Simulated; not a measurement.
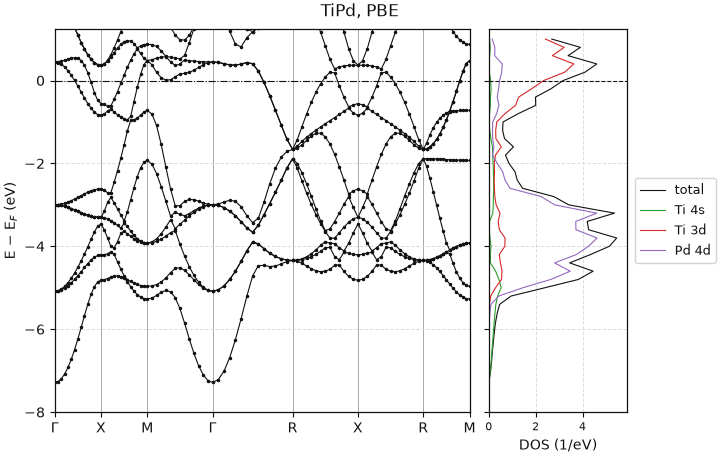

Band structure and density of states of TiPd, space group Pm-3m, 2 atoms in the cell. Level of theory: DFT, PBE, PAW with the program's default frozen-core files, scalar-relativistic, no spin polarisation, 13×13×13 k mesh, 420 eV cutoff, Fermi-Dirac smearing of 0.08 eV. Energies are counted from the Fermi level. The path runs straight from each named point to the next. The partial curves are projected on Löwdin-orthogonalised atomic shells.

A metal: 2 bands cross the Fermi level along this path. At M the nearest levels lie 0.72 eV below and 0.48 eV above the Fermi level. The density of states at the Fermi level is about 3.3 per eV and cell (mean within 0.25 eV), or 1.7 per atom. By projected weight, the states within 0.3 eV of the Fermi level are Ti 3d (80 %) and Pd 4d (15 %).

The run has no spin polarisation, and a density of states this high at the Fermi level may favour a magnetic state.

Run time: the run behind this (2 atoms in its input) took 13 s on one thread of Arm Neoverse V2, with a peak memory of 0.38 GiB. Command: `dft run input.yaml --threads 1 --pin off --max-ram 2048MiB --backend cpu --events-out ev --progress --plain --runs-dir out`. The host was shared, and the program was a development build.
